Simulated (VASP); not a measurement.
## Geometry relaxation of N (part 1 of 4)

- system: N (8 atoms in the cell)
- method: Kohn-Sham DFT of a periodic cell, r2SCAN, VASP PAW PBE potentials, recommended, no spin polarisation (VASP 6.6.1)

The structure derives from a Materials Project entry.

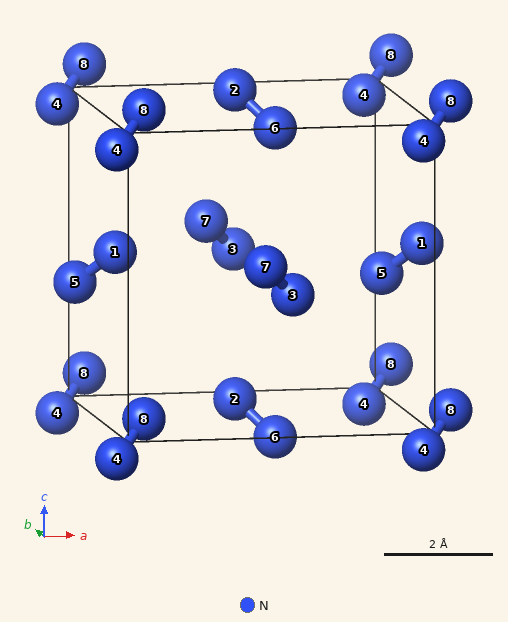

Figure 1. The input geometry (ball-and-stick view of the cell of the calculation, seen slightly off an axis; atoms are numbered from 1 in the order of the input). An atom can appear more than once, as a periodic image.

**INCAR**
```
SYSTEM = N
PREC = Accurate ; ENCUT = 600
EDIFF = 1E-6 ; ISMEAR = 0
SIGMA = 0.02 ; LREAL = .FALSE.
LASPH = .TRUE. ; NELM = 100
ALGO = Normal ; ISIF = 3
LWAVE = .FALSE. ; LCHARG = .FALSE.
METAGGA = R2SCAN ; LMIXTAU = .TRUE.
IBRION = 2 ; NSW = 40
EDIFFG = -0.01 ; KPAR = 4
```

**KPOINTS**
```
regular mesh
0
G
  4 4 4
  0 0 0
```

**POSCAR**
```
N
1.0
    5.8151017200      0.0000000000      0.0000000000
    0.0000000000      5.8151017200      0.0000000000
    0.0000000000      0.0000000000      5.8151017200
N
8
Direct
    0.0458611400      0.4541388600      0.5458611400
    0.4541388600      0.5458611400      0.0458611400
    0.5458611400      0.0458611400      0.4541388600
    0.9541388600      0.9541388600      0.9541388600
    0.9360985600      0.5639014400      0.4360985600
    0.5639014400      0.4360985600      0.9360985600
    0.4360985600      0.9360985600      0.5639014400
    0.0639014400      0.0639014400      0.0639014400
```

Launched with:
```bash
cat potpaw_PBE.64/N/POTCAR > POTCAR
mpirun -np 4 vasp_std > vasp.out
```

**OSZICAR**
```
N       E                     dE             d eps       ncg     rms          rms(c)
DAV:   1     0.274761053985E+03    0.27476E+03   -0.19512E+04   550   0.151E+03
DAV:   2    -0.591880850320E+02   -0.33395E+03   -0.32862E+03   728   0.329E+02
DAV:   3    -0.896845795146E+02   -0.30496E+02   -0.30418E+02   620   0.111E+02
DAV:   4    -0.901533695515E+02   -0.46879E+00   -0.46837E+00   733   0.147E+01
DAV:   5    -0.901630345453E+02   -0.96650E-02   -0.96639E-02   826   0.180E+00    0.152E+01
DAV:   6    -0.770336126402E+02    0.13129E+02   -0.26922E+00   665   0.105E+01    0.101E+01
DAV:   7    -0.717017383591E+02    0.53319E+01   -0.93933E-01   744   0.102E+01    0.149E+00
DAV:   8    -0.767495414848E+02   -0.50478E+01   -0.31619E+00   596   0.114E+01    0.172E+00
DAV:   9    -0.765402088068E+02    0.20933E+00   -0.61739E-02   746   0.224E+00    0.154E+00
DAV:  10    -0.755991053547E+02    0.94110E+00   -0.21830E-01   669   0.306E+00    0.421E-01
DAV:  11    -0.726238099273E+02    0.29753E+01   -0.45198E-01   642   0.478E+00    0.621E-01
DAV:  12    -0.725998678062E+02    0.23942E-01   -0.63711E-03   746   0.778E-01    0.635E-01
DAV:  13    -0.726061877408E+02   -0.63199E-02   -0.17641E-04   672   0.127E-01    0.650E-01
DAV:  14    -0.727913129267E+02   -0.18513E+00   -0.29207E-02   682   0.143E+00    0.313E-01
DAV:  15    -0.730012501294E+02   -0.20994E+00   -0.10280E-01   602   0.279E+00    0.990E-02
DAV:  16    -0.729877386198E+02    0.13512E-01   -0.13009E-02   682   0.107E+00    0.120E-01
DAV:  17    -0.729901729825E+02   -0.24344E-02   -0.66337E-02   649   0.263E+00    0.166E-01
DAV:  18    -0.729928575680E+02   -0.26846E-02   -0.57851E-04   730   0.264E-01    0.156E-01
DAV:  19    -0.730073629683E+02   -0.14505E-01   -0.26037E-03   622   0.509E-01    0.120E-01
DAV:  20    -0.730207943423E+02   -0.13431E-01   -0.11188E-02   676   0.107E+00    0.375E-02
DAV:  21    -0.730206561776E+02    0.13816E-03   -0.11462E-04   746   0.935E-02    0.310E-02
DAV:  22    -0.730206880327E+02   -0.31855E-04   -0.63462E-06   667   0.230E-02    0.327E-02
DAV:  23    -0.730210853050E+02   -0.39727E-03   -0.15331E-04   738   0.123E-01    0.270E-02
DAV:  24    -0.730205205543E+02    0.56475E-03   -0.23678E-04   705   0.149E-01    0.128E-02
DAV:  25    -0.730211041965E+02   -0.58364E-03   -0.16997E-04   730   0.136E-01    0.711E-03
DAV:  26    -0.730212069892E+02   -0.10279E-03   -0.49592E-05   707   0.673E-02    0.685E-03
DAV:  27    -0.730212092702E+02   -0.22810E-05   -0.26883E-06   634   0.165E-02    0.432E-03
DAV:  28    -0.730212135791E+02   -0.43089E-05   -0.86994E-07   545   0.996E-03    0.263E-03
DAV:  29    -0.730212146901E+02   -0.11110E-05   -0.46057E-07   553   0.681E-03    0.220E-03
DAV:  30    -0.730212155677E+02   -0.87754E-06   -0.45572E-07   553   0.713E-03
   1 F= -.73021216E+02 E0= -.73021216E+02  d E =-.730212E+02
       N       E                     dE             d eps       ncg     rms          rms(c)
DAV:   1    -0.730146193966E+02    0.65953E-02   -0.52653E-01   550   0.533E+00    0.343E-01
DAV:   2    -0.730092901705E+02    0.53292E-02   -0.15281E-02   610   0.927E-01    0.206E-01
DAV:   3    -0.730081025500E+02    0.11876E-02   -0.68006E-03   585   0.819E-01    0.848E-02
DAV:   4    -0.730060677039E+02    0.20348E-02   -0.81378E-03   586   0.102E+00    0.394E-02
DAV:   5    -0.730117225084E+02   -0.56548E-02   -0.32465E-03   593   0.669E-01    0.209E-02
DAV:   6    -0.730116324845E+02    0.90024E-04   -0.18122E-04   672   0.160E-01    0.248E-03
DAV:   7    -0.730117504142E+02   -0.11793E-03   -0.12717E-04   639   0.144E-01    0.286E-03
DAV:   8    -0.730117653797E+02   -0.14965E-04   -0.50813E-06   730   0.258E-02    0.186E-03
DAV:   9    -0.730117569610E+02    0.84187E-05   -0.88914E-07   505   0.127E-02    0.715E-04
DAV:  10    -0.730117708415E+02   -0.13881E-04   -0.45441E-06   658   0.272E-02    0.277E-04
DAV:  11    -0.730117711228E+02   -0.28125E-06   -0.95451E-08   544   0.378E-03
   2 F= -.73011771E+02 E0= -.73011771E+02  d E =0.944444E-02
       N       E                     dE             d eps       ncg     rms          rms(c)
DAV:   1    -0.730234521994E+02   -0.11681E-01   -0.44124E-01   550   0.488E+00    0.313E-01
DAV:   2    -0.730189715817E+02    0.44806E-02   -0.12910E-02   586   0.887E-01    0.188E-01
DAV:   3    -0.730176038838E+02    0.13677E-02   -0.63153E-03   569   0.806E-01    0.720E-02
DAV:   4    -0.730153354312E+02    0.22685E-02   -0.75670E-03   554   0.986E-01    0.351E-02
DAV:   5    -0.730212524638E+02   -0.59170E-02   -0.28893E-03   553   0.640E-01    0.188E-02
DAV:   6    -0.730212360790E+02    0.16385E-04   -0.13177E-04   678   0.128E-01    0.281E-03
DAV:   7    -0.730212409429E+02   -0.48639E-05   -0.12482E-04   623   0.137E-01    0.285E-03
DAV:   8    -0.730212790799E+02   -0.38137E-04   -0.70359E-06   680   0.328E-02    0.216E-03
DAV:   9    -0.730212779761E+02    0.11038E-05   -0.93248E-07   522   0.109E-02    0.565E-04
DAV:  10    -0.730212960222E+02   -0.18046E-04   -0.56572E-06   688   0.308E-02    0.377E-04
DAV:  11    -0.730212962000E+02   -0.17782E-06   -0.62349E-08   514   0.263E-03
   3 F= -.73021296E+02 E0= -.73021296E+02  d E =-.806323E-04
       N       E                     dE             d eps       ncg     rms          rms(c)
DAV:   1    -0.730240298975E+02   -0.27339E-02   -0.81249E-02   550   0.195E+00    0.268E-01
DAV:   2    -0.730216199050E+02    0.24100E-02   -0.31478E-03   570   0.411E-01    0.118E-01
DAV:   3    -0.730212873940E+02    0.33251E-03   -0.33989E-03   551   0.491E-01    0.258E-02
DAV:   4    -0.730207163669E+02    0.57103E-03   -0.17617E-03   554   0.505E-01    0.134E-02
DAV:   5    -0.730219368185E+02   -0.12205E-02   -0.64220E-04   552   0.300E-01    0.605E-03
DAV:   6    -0.730219246345E+02    0.12184E-04   -0.14506E-05   658   0.497E-02    0.133E-03
DAV:   7    -0.730219320897E+02   -0.74552E-05   -0.22409E-05   595   0.616E-02    0.671E-04
DAV:   8    -0.730219427422E+02   -0.10652E-04   -0.25736E-06   520   0.218E-02    0.343E-04
DAV:   9    -0.730219425968E+02    0.14536E-06   -0.15588E-07   501   0.477E-03
   4 F= -.73021943E+02 E0= -.73021943E+02  d E =-.646397E-03
       N       E                     dE             d eps       ncg     rms          rms(c)
DAV:   1    -0.730434049387E+02   -0.21462E-01   -0.73416E-01   550   0.587E+00    0.805E-01
DAV:   2    -0.730222126269E+02    0.21192E-01   -0.28318E-02   550   0.121E+00    0.355E-01
DAV:   3    -0.730200975020E+02    0.21151E-02   -0.27130E-02   550   0.131E+00    0.774E-02
DAV:   4    -0.730189684090E+02    0.11291E-02   -0.10509E-02   550   0.124E+00    0.408E-02
DAV:   5    -0.730236114853E+02   -0.46431E-02   -0.43580E-03   550   0.781E-01    0.179E-02
DAV:   6    -0.730233278661E+02    0.28362E-03   -0.49209E-04   554   0.295E-01    0.442E-03
DAV:   7    -0.730236456431E+02   -0.31778E-03   -0.43347E-04   552   0.274E-01    0.176E-03
DAV:   8    -0.730237557598E+02   -0.11012E-03   -0.24164E-05   576   0.671E-02    0.105E-03
DAV:   9    -0.730237433461E+02    0.12414E-04   -0.17199E-06   536   0.163E-02    0.649E-04
DAV:  10    -0.730237606709E+02   -0.17325E-04   -0.43889E-06   574   0.281E-02    0.214E-04
DAV:  11    -0.730237611666E+02   -0.49572E-06   -0.19175E-07   515   0.596E-03
   5 F= -.73023761E+02 E0= -.73023761E+02  d E =-.246497E-02
       N       E                     dE             d eps       ncg     rms          rms(c)
DAV:   1    -0.731108277325E+02   -0.87067E-01   -0.29640E+00   550   0.118E+01    0.162E+00
DAV:   2    -0.730280852106E+02    0.82743E-01   -0.11605E-01   550   0.247E+00    0.713E-01
DAV:   3    -0.730220362298E+02    0.60490E-02   -0.10065E-01   550   0.238E+00    0.156E-01
DAV:   4    -0.730174410347E+02    0.45952E-02   -0.32012E-02   550   0.213E+00    0.829E-02
DAV:   5    -0.730258372410E+02   -0.83962E-02   -0.14876E-02   550   0.144E+00    0.370E-02
DAV:   6    -0.730254531178E+02    0.38412E-03   -0.16492E-03   550   0.544E-01    0.938E-03
DAV:   7    -0.730260481981E+02   -0.59508E-03   -0.14104E-03   550   0.503E-01    0.351E-03
DAV:   8    -0.730267683622E+02   -0.72016E-03   -0.11421E-04   558   0.153E-01    0.217E-03
DAV:   9    -0.730267417787E+02    0.26584E-04   -0.27395E-06   617   0.200E-02    0.151E-03
DAV:  10    -0.730268045858E+02   -0.62807E-04   -0.19924E-05   619   0.608E-02    0.574E-04
DAV:  11    -0.730268114388E+02   -0.68530E-05   -0.20540E-06   552   0.183E-02    0.332E-04
DAV:  12    -0.730268113377E+02    0.10113E-06   -0.49035E-07   533   0.973E-03
   6 F= -.73026811E+02 E0= -.73026811E+02  d E =-.551514E-02
       N       E                     dE             d eps       ncg     rms          rms(c)
DAV:   1    -0.734081876576E+02   -0.38138E+00   -0.12114E+01   550   0.240E+01    0.331E+00
DAV:   2    -0.730442810058E+02    0.36391E+00   -0.49695E-01   550   0.511E+00    0.143E+00
DAV:   3    -0.730319766567E+02    0.12304E-01   -0.36429E-01   550   0.436E+00    0.313E-01
DAV:   4    -0.730091389420E+02    0.22838E-01   -0.81811E-02   550   0.339E+00    0.169E-01
DAV:   5    -0.730273303980E+02   -0.18191E-01   -0.43655E-02   550   0.248E+00    0.769E-02
DAV:   6    -0.730300106300E+02   -0.26802E-02   -0.52625E-03   550   0.980E-01    0.208E-02
DAV:   7    -0.730281780289E+02    0.18326E-02   -0.39718E-03   550   0.853E-01    0.651E-03
DAV:   8    -0.730296714456E+02   -0.14934E-02   -0.27344E-04   560   0.230E-01    0.475E-03
DAV:   9    -0.730296603116E+02    0.11134E-04   -0.59176E-06   721   0.298E-02    0.334E-03
DAV:  10    -0.730299551896E+02   -0.29488E-03   -0.80126E-05   640   0.123E-01    0.108E-03
DAV:  11    -0.730299973780E+02   -0.42188E-04   -0.14614E-05   696   0.470E-02    0.605E-04
DAV:  12    -0.730299992656E+02   -0.18876E-05   -0.80771E-07   535   0.100E-02    0.589E-04
DAV:  13    -0.730299979711E+02    0.12945E-05   -0.40585E-07   510   0.826E-03    0.181E-04
DAV:  14    -0.730299994792E+02   -0.15081E-05   -0.18003E-06   494   0.172E-02    0.978E-05
DAV:  15    -0.730299999079E+02   -0.42872E-06   -0.16463E-07   542   0.385E-03
   7 F= -.73030000E+02 E0= -.73030000E+02  d E =-.870371E-02
       N       E                     dE             d eps       ncg     rms          rms(c)
DAV:   1    -0.730303936377E+02   -0.39416E-03   -0.10386E-02   550   0.707E-01    0.853E-02
DAV:   2    -0.730301801855E+02    0.21345E-03   -0.36871E-04   581   0.140E-01    0.387E-02
DAV:   3    -0.730301359191E+02    0.44266E-04   -0.30924E-04   553   0.145E-01    0.980E-03
DAV:   4    -0.730300967204E+02    0.39199E-04   -0.16404E-04   556   0.153E-01    0.542E-03
DAV:   5    -0.730301825734E+02   -0.85853E-04   -0.48765E-05   553   0.832E-02    0.284E-03
DAV:   6    -0.730301814166E+02    0.11568E-05   -0.91436E-07   518   0.117E-02    0.564E-04
DAV:   7    -0.730301828228E+02   -0.14062E-05   -0.19050E-06   445   0.171E-02    0.205E-04
DAV:   8    -0.730301831999E+02   -0.37709E-06   -0.14771E-07   497   0.359E-03
   8 F= -.73030183E+02 E0= -.73030183E+02  d E =-.183292E-03
       N       E                     dE             d eps       ncg     rms          rms(c)
DAV:   1    -0.730324030048E+02   -0.22202E-02   -0.93541E-02   550   0.212E+00    0.256E-01
DAV:   2    -0.730304301606E+02    0.19728E-02   -0.33274E-03   550   0.423E-01    0.116E-01
DAV:   3    -0.730300787509E+02    0.35141E-03   -0.27663E-03   550   0.431E-01    0.296E-02
DAV:   4    -0.730296532295E+02    0.42552E-03   -0.14755E-03   550   0.461E-01    0.163E-02
DAV:   5    -0.730304644594E+02   -0.81123E-03   -0.47164E-04   550   0.260E-01    0.859E-03
DAV:   6    -0.730304512515E+02    0.13208E-04   -0.92062E-06   574   0.366E-02    0.155E-03
DAV:   7    -0.730304643039E+02   -0.13052E-04   -0.18053E-05   555   0.546E-02    0.605E-04
DAV:   8    -0.730304673928E+02   -0.30889E-05   -0.13396E-06   402   0.150E-02    0.427E-04
DAV:   9    -0.730304670968E+02    0.29599E-06   -0.10221E-07   476   0.343E-03
   9 F= -.73030467E+02 E0= -.73030467E+02  d E =-.467189E-03
       N       E                     dE             d eps       ncg     rms          rms(c)
DAV:   1    -0.730305661716E+02   -0.98779E-04   -0.42875E-03   550   0.454E-01    0.547E-02
DAV:   2    -0.730304753622E+02    0.90809E-04   -0.15120E-04   556   0.895E-02    0.249E-02
DAV:   3    -0.730304565086E+02    0.18854E-04   -0.12979E-04   553   0.943E-02    0.632E-03
DAV:   4    -0.730304411588E+02    0.15350E-04   -0.70501E-05   554   0.100E-01    0.349E-03
DAV:   5    -0.730304766524E+02   -0.35494E-04   -0.20286E-05   555   0.535E-02    0.183E-03
DAV:   6    -0.730304762991E+02    0.35332E-06   -0.37258E-07   431   0.734E-03
  10 F= -.73030476E+02 E0= -.73030476E+02  d E =-.476391E-03
       N       E                     dE             d eps       ncg     rms          rms(c)
DAV:   1    -0.730304800603E+02   -0.34078E-05   -0.15387E-04   564   0.859E-02    0.105E-02
DAV:   2    -0.730304762647E+02    0.37956E-05   -0.57136E-06   573   0.188E-02    0.469E-03
DAV:   3    -0.730304754314E+02    0.83327E-06   -0.48069E-06   556   0.203E-02
  11 F= -.73030475E+02 E0= -.73030475E+02  d E =-.475523E-03
       N       E                     dE             d eps       ncg     rms          rms(c)
DAV:   1    -0.730304829673E+02   -0.67026E-05   -0.55690E-05   556   0.604E-02    0.175E-03
DAV:   2    -0.730304838594E+02   -0.89211E-06   -0.23526E-06   382   0.199E-02
  12 F= -.73030484E+02 E0= -.73030484E+02  d E =-.842802E-05
       N       E                     dE             d eps       ncg     rms          rms(c)
DAV:   1    -0.730304886901E+02   -0.57228E-05   -0.11489E-04   554   0.833E-02    0.375E-03
DAV:   2    -0.730304882096E+02    0.48056E-06   -0.29167E-06   516   0.166E-02
  13 F= -.73030488E+02 E0= -.73030488E+02  d E =-.127781E-04
       N       E                     dE             d eps       ncg     rms          rms(c)
DAV:   1    -0.730304897511E+02   -0.10610E-05   -0.98549E-06   555   0.267E-02    0.178E-03
DAV:   2    -0.730304903189E+02   -0.56777E-06   -0.12730E-06   380   0.138E-02
  14 F= -.73030490E+02 E0= -.73030490E+02  d E =-.210934E-05
       N       E                     dE             d eps       ncg     rms          rms(c)
DAV:   1    -0.730304942115E+02   -0.44603E-05   -0.73145E-05   555   0.673E-02    0.316E-03
DAV:   2    -0.730304942043E+02    0.71313E-08   -0.26796E-06   380   0.187E-02
  15 F= -.73030494E+02 E0= -.73030494E+02  d E =-.599477E-05
       N       E                     dE             d eps       ncg     rms          rms(c)
DAV:   1    -0.730305036264E+02   -0.94149E-05   -0.28765E-04   550   0.133E-01    0.646E-03
DAV:   2    -0.730305009256E+02    0.27008E-05   -0.83644E-06   556   0.298E-02    0.414E-03
DAV:   3    -0.730305009897E+02   -0.64047E-07   -0.72740E-06   554   0.333E-02
  16 F= -.73030501E+02 E0= -.73030501E+02  d E =-.127801E-04
       N       E                     dE             d eps       ncg     rms          rms(c)
DAV:   1    -0.730305194333E+02   -0.18508E-04   -0.11603E-03   550   0.266E-01    0.129E-02
DAV:   2    -0.730305177043E+02    0.17290E-05   -0.24432E-05   671   0.377E-02    0.819E-03
DAV:   3    -0.730305203286E+02   -0.26243E-05   -0.39573E-06   474   0.230E-02    0.457E-03
DAV:   4    -0.730305206461E+02   -0.31755E-06   -0.10534E-06   469   0.963E-03
  17 F= -.73030521E+02 E0= -.73030521E+02  d E =-.324366E-04
       N       E                     dE             d eps       ncg     rms          rms(c)
DAV:   1    -0.730305626395E+02   -0.42311E-04   -0.45918E-03   550   0.526E-01    0.250E-02
DAV:   2    -0.730305325455E+02    0.30094E-04   -0.96849E-05   643   0.808E-02    0.158E-02
DAV:   3    -0.730305497857E+02   -0.17240E-04   -0.31929E-05   554   0.690E-02    0.801E-03
DAV:   4    -0.730305541966E+02   -0.44109E-05   -0.89211E-06   556   0.328E-02    0.392E-03
DAV:   5    -0.730305451734E+02    0.90232E-05   -0.10374E-05   555   0.421E-02    0.160E-03
DAV:   6    -0.730305541782E+02   -0.90048E-05   -0.97189E-06   556   0.413E-02    0.426E-04
DAV:   7    -0.730305546694E+02   -0.49111E-06   -0.14540E-06   470   0.161E-02
```
